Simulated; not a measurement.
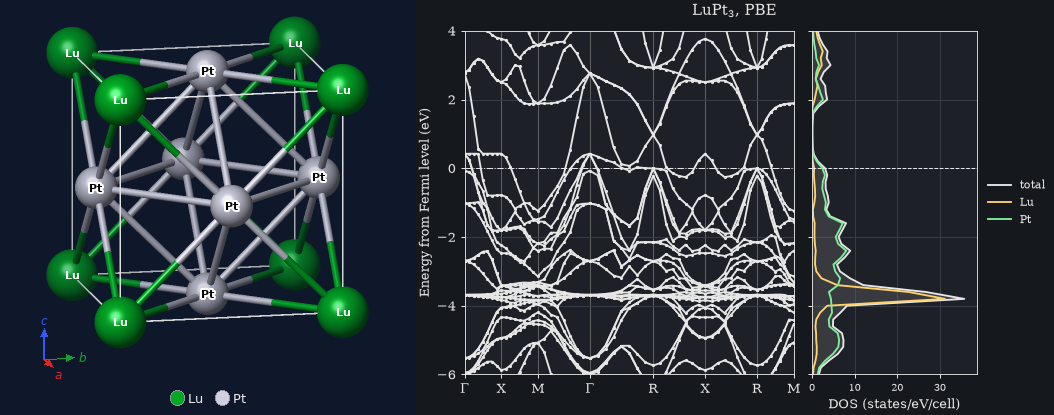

Band structure and density of states of LuPt$_{3}$, space group Pm-3m, 4 atoms in the cell, beside the structure. Level of theory: DFT, PBE, all-electron LAPW, scalar-relativistic, no spin polarisation, 8×8×8 k mesh. Energies are counted from the Fermi level. The path runs straight from each named point to the next. The partial curves are projected on atomic shells.

A metal: 4 bands cross the Fermi level along this path. Bands cross the Fermi level on every line of the path. At Γ the nearest levels lie 0.07 eV below and 0.42 eV above the Fermi level. The density of states at the Fermi level isn't well fixed here: it changes fast, and within 0.3 eV it runs from 0.91 to 3.6 per eV and cell.

The cell is at 9 GPa in this functional. Spin-orbit coupling is left out, which matters for Pt and Lu.

Timing: the run behind this (4 atoms in its input) needed 2.1 min (wall time) on one thread (processor not recorded). The program was a development build.
